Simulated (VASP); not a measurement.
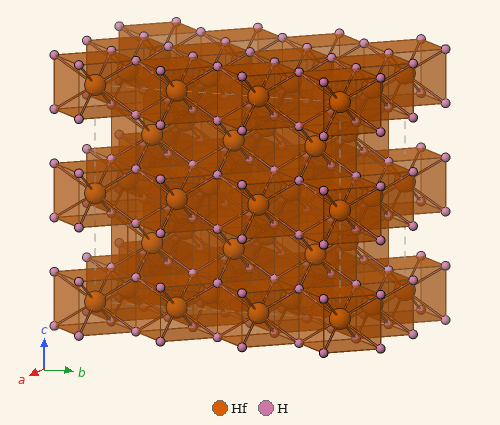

Polyhedra are drawn about Hf (bonds: H–Hf below 2.3 Å); other atoms are plain spheres.

The compound is HfH2 (space group I4/mmm, No. 139), taken as an entry of the Crystallography Open Database, as set up for an electronic-structure calculation.

Sharing among the drawn polyhedra:

```tsv
site	polyhedron	corner-sharing neighbours	edge-sharing	face-sharing	bond (Å)
Hf	HfH8 cube	0	12	0	2.05
```

They form a three-dimensional framework of edge-sharing cubes.

The PBE single point behind this (3 atoms in its input) took 72 s of wall time on one MPI rank of AMD EPYC 7R43 (Zen 3). Launch command: `mpirun -np 1 vasp_std > vasp.out`. The host was shared with other jobs.
